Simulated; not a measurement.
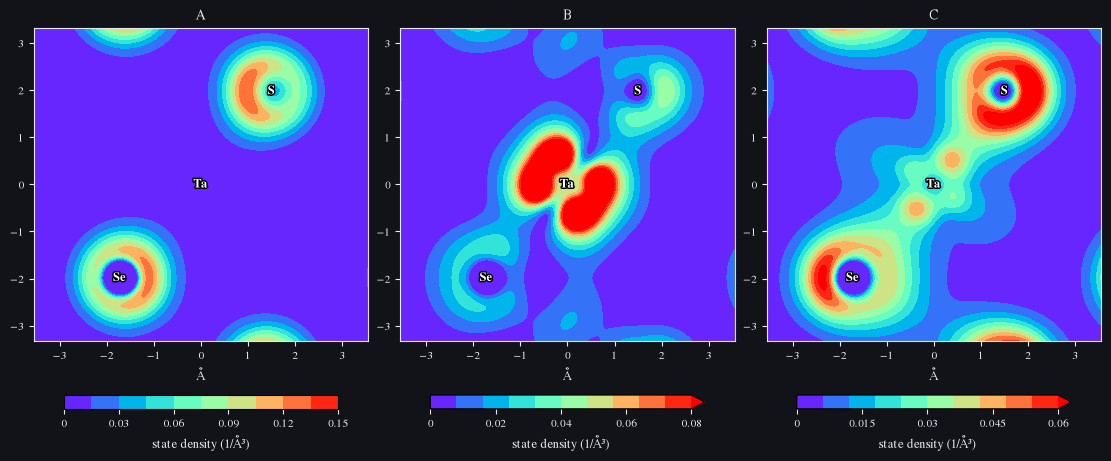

TaSeS: densities of the states in three energy windows, on the (110) plane of the conventional cell.

Space group P3m1. Spin-orbit coupling, left out here, splits and shifts the levels of such heavy elements, by tenths of an eV up to several eV. The cell comes from a database of computed structures, not from a measurement.

All numbers below come from DFT PBE, scalar-relativistic, plane waves, PAW.

In a PAW calculation such maps are meaningful between the atoms, not at the nuclei.

Question: Match the panels to the energy ranges (zero at the Fermi level): −14.7 to −12.6 eV, −4.3 to −2.2 eV and 0.0 to +1.2 eV.

Answer: Panel A: −14.7 to −12.6 eV, a separate group of bands (semicore or deep states), mainly Se 4s (40 %), S 3s (40 %) and Ta 5d (10 %).
Panel B: 0.0 to +1.2 eV, the empty states just over the Fermi level, mainly Ta 5d (70 %), Se 4p (15 %) and S 3p (15 %).
Panel C: −4.3 to −2.2 eV, the middle third of the occupied valence band, mainly S 3p (35 %), Se 4p (35 %) and Ta 5d (25 %).
The characters are Löwdin shares on a minimal set of atomic orbitals.

Cost of the run: 15 s on 1 thread of Arm Neoverse N1 (shared host), peak memory 0.4 GiB.
